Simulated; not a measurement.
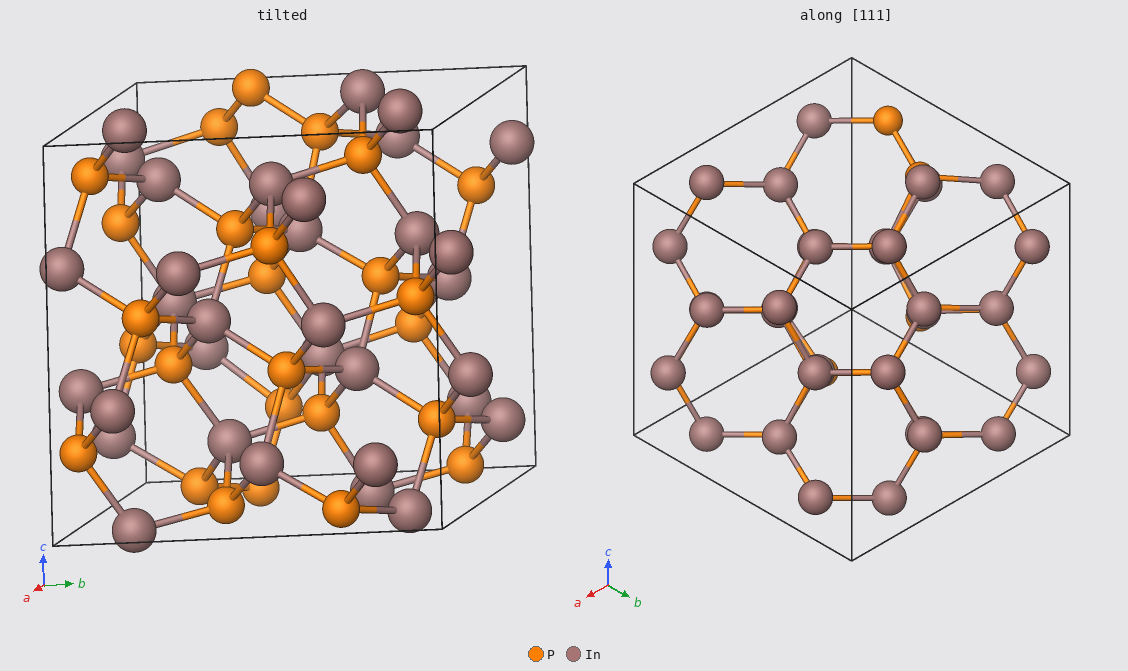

Structure drawing (ball-and-stick), viewed slightly off an axis and along [111]. The edges of the simulation cell are marked.

- The stoichiometry is In23P25.
- Symmetry: R3 (No. 146), rhombohedral (trigonal R) lattice.
- Content of the cell: 23 In, 25 P (Z = 1).
- Each In atom has four P in a distorted tetrahedral arrangement around it.
- Counting contacts within bonding distance, the coordination numbers are P 4.
- The bonds build a three-dimensional framework.

Origin of the cell: a structure listed in the Materials Project, repeated into a supercell with a point defect put in. The atoms were relaxed in a fixed cell with DFT PBE, scalar-relativistic, plane waves, PAW.

A run of the PBE relaxation behind this (48 atoms in its input) took 3.6 min of wall time on 4 threads of Arm Neoverse V1, with a peak memory of 3.1 GiB. The host was shared, and the program was a development build.
